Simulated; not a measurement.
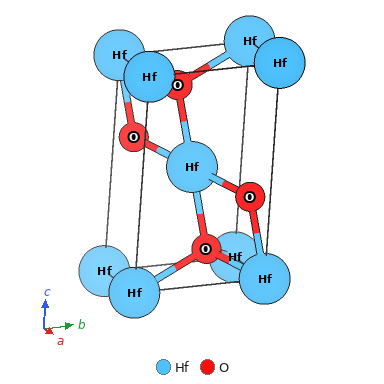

System: HfO₂, space group Fm-3m (No. 225). The picture shows the cell.

Structure:
```yaml
crystal:
  lattice:
    - [0.00000, -2.54881, -2.54881]
    - [-2.54881, 0.00000, -2.54881]
    - [2.54881, 2.54881, -5.09761]
  atoms:
    - { symbol: Hf, position: [0.00000, 0.00000, 0.00000] }
    - { symbol: Hf, position: [0.50000, 0.50000, 0.50000] }
    - { symbol: O, position: [0.12500, 0.12500, 0.62500] }
    - { symbol: O, position: [0.62500, 0.62500, 0.12500] }
    - { symbol: O, position: [0.37500, 0.37500, 0.87500] }
    - { symbol: O, position: [0.87500, 0.87500, 0.37500] }
```

Displacement pattern for amplitude 1 (x, y, z for each atom, in the order of the cell):
| atom | x | y | z |
| --- | --- | --- | --- |
| Hf1 | 0.41 | 0.41 | 0.82 |
| Hf2 | −0.41 | −0.41 | −0.82 |
| O3 | −0.04 | −0.04 | −0.08 |
| O4 | 0.04 | 0.04 | 0.08 |
| O5 | 0.04 | 0.04 | 0.08 |
| O6 | −0.04 | −0.04 | −0.08 |

Method: a normal mode of the cell frozen into a crystal at growing amplitude, by plane-wave density functional theory with PAW datasets, free energies less that of the undisturbed cell; scalar-relativistic. Level: PBE, no spin polarisation.

wave cutoff 420 eV; k mesh 6×6×8; occupations Gaussian; smearing width 0.05 eV; k shift (0, 0, 0) (mesh steps); start relaxed.

The points at mode amplitude −0.15, −0.05, 0.1 and 0.2 follow from computed ones by symmetry.

Describe the result: the energy change against mode amplitude. The mode amplitude takes the values −0.200, −0.150, −0.100, −0.050, 0.000, 0.025, 0.050, 0.075, 0.100, 0.125, 0.150, 0.175, 0.200 Å.

The energy rises on both sides of the starting structure, which is therefore the lowest of these points. The energy change is 205.4 meV/cell at mode amplitude −0.200 Å and 205.4 meV/cell at 0.200 Å; the lowest computed point is at mode amplitude 0.000 Å (0.0 meV/cell). The harmonic force constant k (E = k x²/2 near the start) is 8.82 eV/Å². The phonon wavenumber is 81.9 cm⁻¹.

```json
{"mode amplitude, largest move (Å)": "-0.200", "energy change (meV/cell)": "205.4"}
{"mode amplitude, largest move (Å)": "-0.150", "energy change (meV/cell)": "108.5"}
{"mode amplitude, largest move (Å)": "-0.100", "energy change (meV/cell)": "45.9"}
{"mode amplitude, largest move (Å)": "-0.050", "energy change (meV/cell)": "11.1"}
{"mode amplitude, largest move (Å)": "0.000", "energy change (meV/cell)": "0.0"}
{"mode amplitude, largest move (Å)": "0.025", "energy change (meV/cell)": "2.8"}
{"mode amplitude, largest move (Å)": "0.050", "energy change (meV/cell)": "11.1"}
{"mode amplitude, largest move (Å)": "0.075", "energy change (meV/cell)": "25.4"}
{"mode amplitude, largest move (Å)": "0.100", "energy change (meV/cell)": "45.9"}
{"mode amplitude, largest move (Å)": "0.125", "energy change (meV/cell)": "73.4"}
{"mode amplitude, largest move (Å)": "0.150", "energy change (meV/cell)": "108.5"}
{"mode amplitude, largest move (Å)": "0.175", "energy change (meV/cell)": "152.2"}
{"mode amplitude, largest move (Å)": "0.200", "energy change (meV/cell)": "205.4"}
```

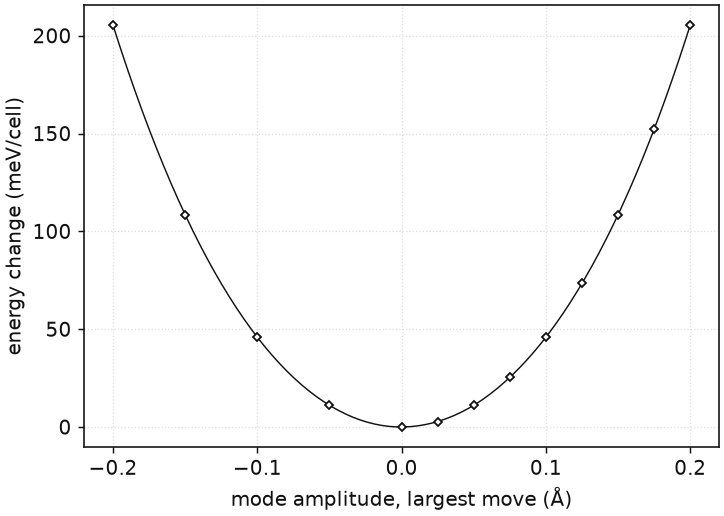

Time and hardware: 9 of the runs behind this (PBE single point; inputs of 6 atoms) needed 11 to 14 s of wall time each (median 12 s), on 2 threads of Intel Xeon at 2.5 GHz (Skylake/Cascade Lake). Launch command: `dft run input.yaml --threads 2 --pin off --max-ram 5120MiB --backend cpu --events-out ev --progress --plain --runs-dir out`. The hosts were shared, and the program was a development build.
